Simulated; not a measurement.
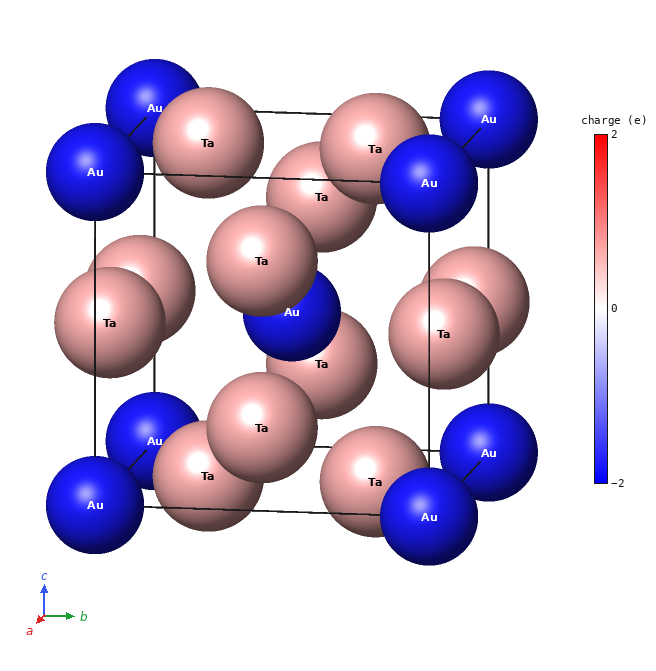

The crystal in a spheres-only representation, seen slightly off an axis. The parallelepiped is the simulation cell. The atoms of this Ta3Au cell are coloured by their Bader charge.

The numbers come from DFT, PAW plane waves, r2SCAN, using plane-wave cutoff 500 eV, a 7×7×7 mesh of k-points, Fermi-Dirac smearing of 0.1 eV, no spin polarisation.

Which atoms are positive and which negative?

Most positive: Ta; most negative: Au. Charges: about Ta +0.6 e; Au -1.8 e.

About the cell: it is a structure as deposited in the Crystallography Open Database, scaled to 100.9 % of the listed volume, and it is unrelaxed. It was run through an electronic-structure code as a DFT input.

Timing: the run behind this (8 atoms in its input) needed 2.2 min of wall time on one thread (processor not recorded). The program was a development build.
